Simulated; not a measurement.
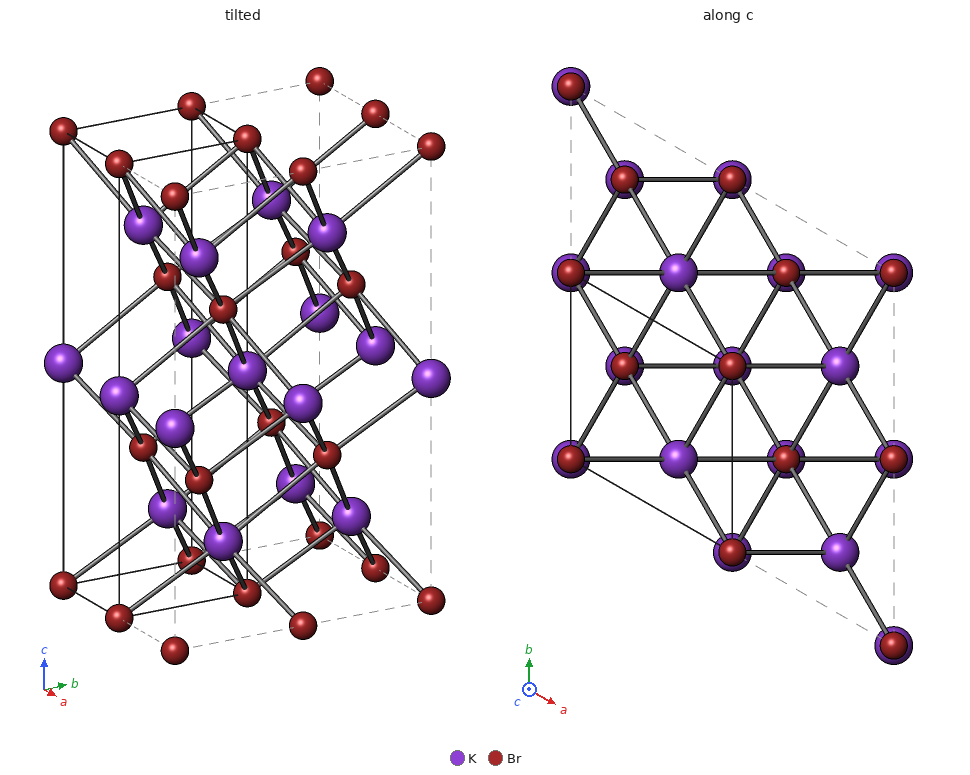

Ball-and-stick drawing of the structure, looking slightly off an axis and along the c axis. A 2×2×1 array of cells is drawn; the conventional unit cell has the solid edges. Cell: a = 4.659 Å, b = 4.659 Å, c = 11.413 Å, α = 90.00°, β = 90.00°, γ = 120.00°.

What can be read from this drawing?

- The formula is KBr.
- Its lattice is rhombohedral (trigonal R), its space group R3m (No. 160).
- Cell content 3 K, 3 Br; Z = 3.
- K is linked to six Br in an octahedral arrangement at about 3.2 to 3.4 Å. The Br atoms are each bonded to six K in an octahedral arrangement at about 3.2 to 3.4 Å.
- The bonds build a three-dimensional framework.

Its origin is a structure listed in the Materials Project. The cell was then strained or its atoms displaced on purpose. It was run through an electronic-structure code as a DFT input.

The run behind this (2 atoms in its input) needed 12 s (wall time) on one thread of Arm Neoverse V2. The host was shared with other jobs. The program was a development build.
